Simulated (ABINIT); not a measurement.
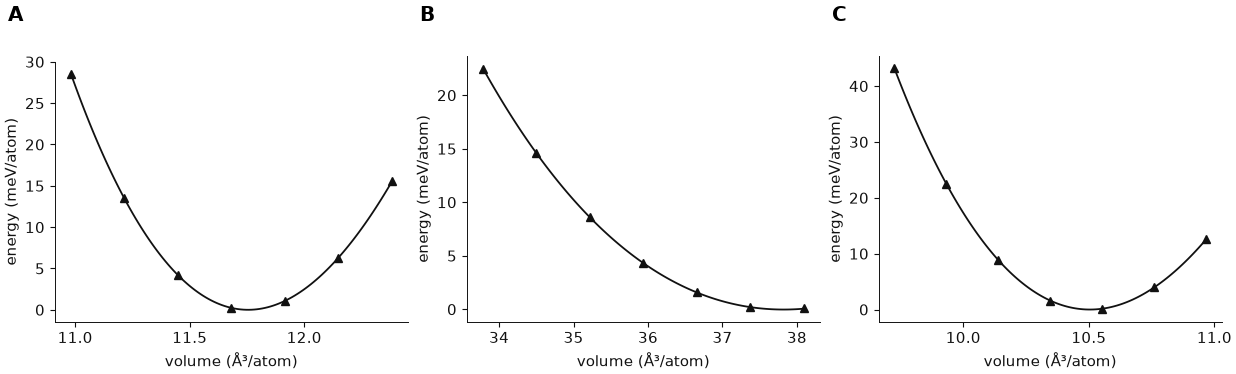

Each panel shows the energy against volume for one of these solids: BP, F-43m (No. 216); KBr, Fm-3m (No. 225); SiC, F-43m (No. 216).

Method: plane-wave DFT, no spin polarisation; energies at scaled volumes of the given cell, shape and fractions fixed, counted from the fit's minimum, third-order Birch-Murnaghan fit (ABINIT 10.8.3). Level: PBE.

Match the panels to the solids.

Answer. A is BP (energy from 0.23 meV/atom to 28.57 meV/atom, V0 11.76 Å³/atom, B0 161 GPa); B is KBr (energy from 0.08 meV/atom to 22.48 meV/atom, V0 37.82 Å³/atom, B0 13.4 GPa); C is SiC (energy from 0.15 meV/atom to 43.21 meV/atom, V0 10.5 Å³/atom, B0 212 GPa).

For BP, limits of the calculation: pressures at fixed basis lie under the slope of the energies.

For KBr, limits of the calculation: pressures at fixed basis lie under the slope of the energies.

For SiC, limits of the calculation: pressures at fixed basis lie under the slope of the energies.

Timing: 3 timed runs behind this (PBE equation of state; inputs of 2 atoms) took 89 s to 2 min of wall time each, on one thread of Arm Neoverse V1 or Arm Neoverse V2. Launch command: `abinit run.abi > log 2>&1`. The hosts were shared with other jobs.
